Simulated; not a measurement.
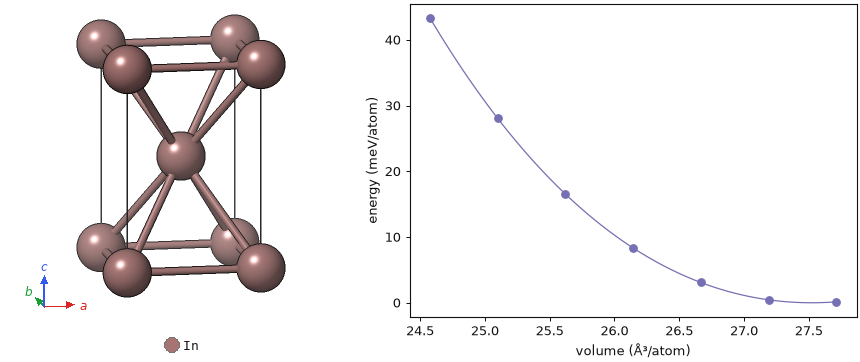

The picture above shows the energy against volume for In, space group I4/mmm (No. 139). The conventional cell is drawn beside the plot.

Starting cell:
```xyz
1
Lattice="-1.6255 1.6255 2.4737 1.6255 -1.6255 2.4737 1.6255 1.6255 -2.4737" Properties=species:S:1:pos:R:3 pbc="T T T"
In    0.0000    0.0000    0.0000
```

Calculation: plane-wave DFT, no spin polarisation; energies at scaled volumes of the given cell, shape and fractions fixed, counted from the fit's minimum, third-order Birch-Murnaghan fit. Level: PBE.

- k mesh: 11×11×11
- occupations: Fermi–Dirac
- smearing width: 0.05 eV
- potentials: built-in PAW
- wave cutoff: 420 eV
- density cutoff: 1680 eV

From this curve and the settings, what does the calculation give for the pressure at the same points?

The pressure falls from 5.30 GPa at volume 24.57 Å³/atom to −0.24 GPa at 27.71 Å³/atom, and changes sign near 27.53 Å³/atom.

| volume (Å³/atom) | pressure (GPa) |
| --- | --- |
| 24.57 | 5.30 |
| 25.10 | 4.08 |
| 25.62 | 3.00 |
| 26.14 | 2.04 |
| 26.67 | 1.19 |
| 27.19 | 0.44 |
| 27.71 | −0.24 |

Caveats: the atomic fractions, and in a volume scan the shape, are frozen while scaling, which makes layered, chain and framework solids too stiff.

Cost: the PBE equation of state behind this took 7 s on 2 threads of Arm Neoverse V2. The host was shared, so the time is rough. The program was a development build.
